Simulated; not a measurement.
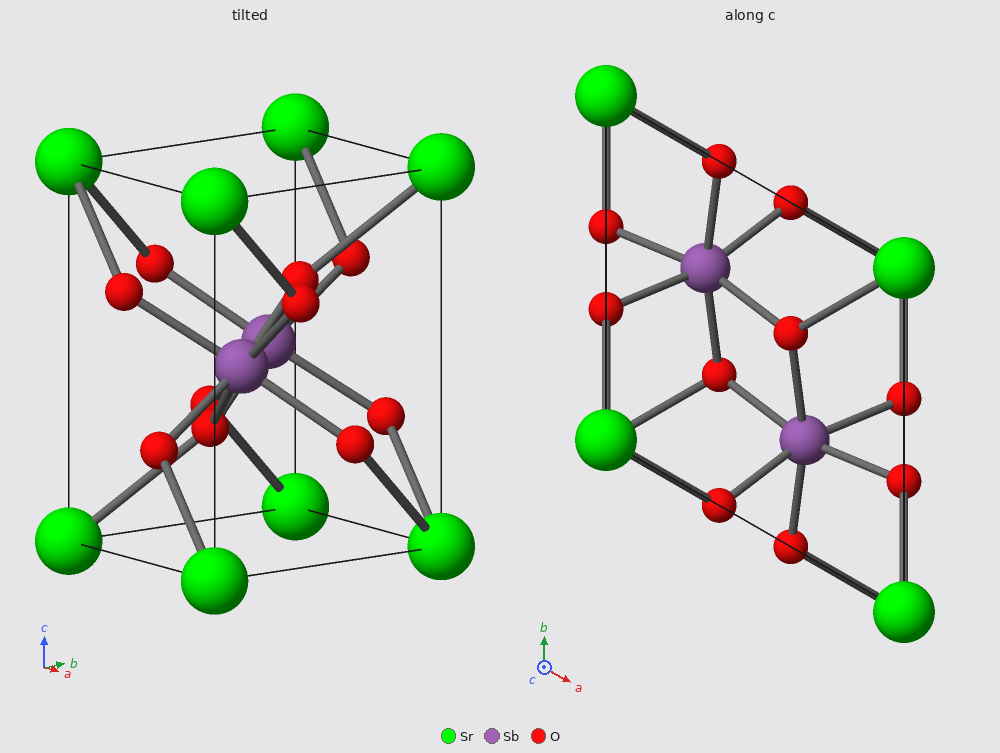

Ball-and-stick drawing of the structure, looking slightly off an axis and along the c axis. The conventional unit cell is outlined; an atom on or near a face, edge or corner is repeated at each equivalent position. Cell: a = 5.26 Å, b = 5.26 Å, c = 5.35 Å, α = 90.00°, β = 90.00°, γ = 120.00°.

About the cell: it is a measured structure from the Crystallography Open Database, scaled to 99.1 % of the listed volume, and it is unrelaxed. The program was used for an electronic-structure calculation on it.

Q: What can be read from this drawing?

A: It has the composition SrSb$_{2}$O$_{6}$. Space group: P-31m (No. 162). Lattice: primitive hexagonal. One cell contains 1 Sr, 2 Sb, 6 O, 9 atoms in all. About every Sr there are six O in a distorted octahedral arrangement at about 2.6 Å. Around each Sb lie six O in a distorted octahedral arrangement at about 2.0 Å. O is coordinated by two Sb and one Sr (about 2.0 Å to Sb, 2.6 Å to Sr). Some metal-metal contacts may not be counted. With all bonds counted the structure is a three-dimensional framework. Leaving out the bonds to Sr, what remains is SbO3 layers parallel to (001).

Level of theory: DFT, PAW plane waves, PBE. Settings were wavefunction cutoff 420 eV, k-points about 0.23 Å⁻¹ apart, Fermi-Dirac smearing of 0.032 eV, no spin polarisation.

Q: Predict the gap.

A: An insulator at this level, with a gap of 3.44 eV on the k-mesh.

Q: How are the electrons shared out in a Bader analysis?

A: Sr +1.69 e; Sb +3.00 e; O -1.28 e.

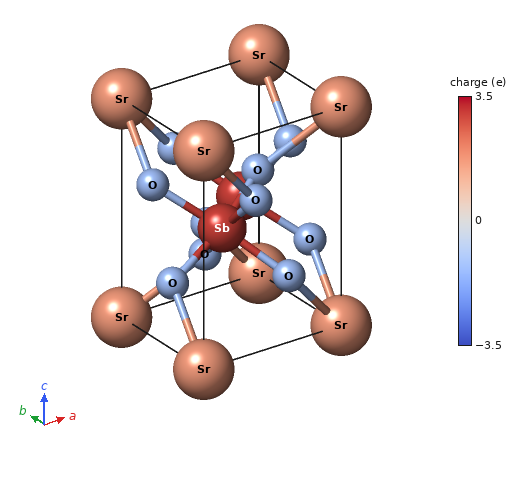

The atoms coloured by those charges. The run's cell of 9 atoms is drawn, so axes and origin can differ from the first picture.

Q: Is this an equilibrium geometry for the method given?

A: No. The largest force is 2.19 eV/Å, on O. The pressure is 14.5 GPa, so the cell would expand.

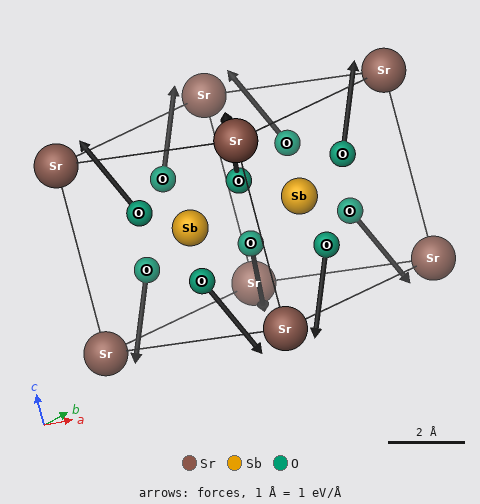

The forces as arrows. The run's cell of 9 atoms is drawn, so axes and origin can differ from the first picture.

The run behind this (9 atoms in its input) took 71 s of wall time on one thread (processor not recorded). The program was a development build.
